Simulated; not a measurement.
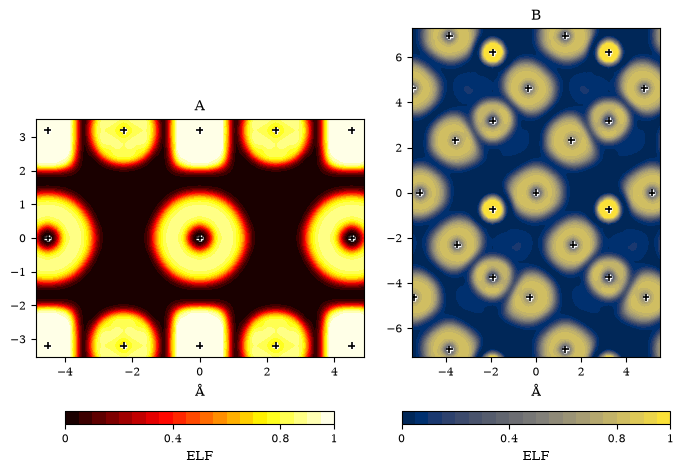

The ELF of 2 systems, each on a plane through atoms (crosses mark nuclei in the plane).

All numbers below come from an electronic-structure code, DFT r2SCAN, scalar-relativistic, plane waves, PAW.

System 1: LiNbO3, the (010) plane of the conventional cell. Space group R3c.

System 2: RbCaH3, the (11̄0) plane of the conventional cell. Space group Pm-3m.

```
Rb Ca H
1.0
     4.51707    0.00000    0.00000
     0.00000    4.51707    0.00000
     0.00000    0.00000    4.51707
Rb Ca H
1 1 3
Direct
  0.00000 0.00000 0.00000
  0.50000 0.50000 0.50000
  0.00000 0.50000 0.50000
  0.50000 0.00000 0.50000
  0.50000 0.50000 0.00000
```

> Match each panel to its system.

Panel A is system 2, RbCaH3: the plane holds Rb, Ca and H. Ca–H (2.26 Å): the ELF climbs to about 1 towards the hydrogen (an ionic contact to a hydride ion). Panel B is system 1, LiNbO3: the plane holds Li, Nb and O. Nb–O (1.88 Å): the ELF peaks at about 0.80 in the valence shell of O, 0.6 Å from its nucleus, and drops to about 0.30 between the two atoms: no shared electron pair shows on this line.

Timing: of two timed runs behind this (r2SCAN cell relaxation; inputs of 5 to 10 atoms), the shorter took 49 s of wall time and the longer 3.5 min, on 1 to 2 threads of AMD EPYC (Zen 3) or Intel Xeon at 2.5 GHz (Skylake/Cascade Lake). The hosts were shared with other jobs. The program was a development build.
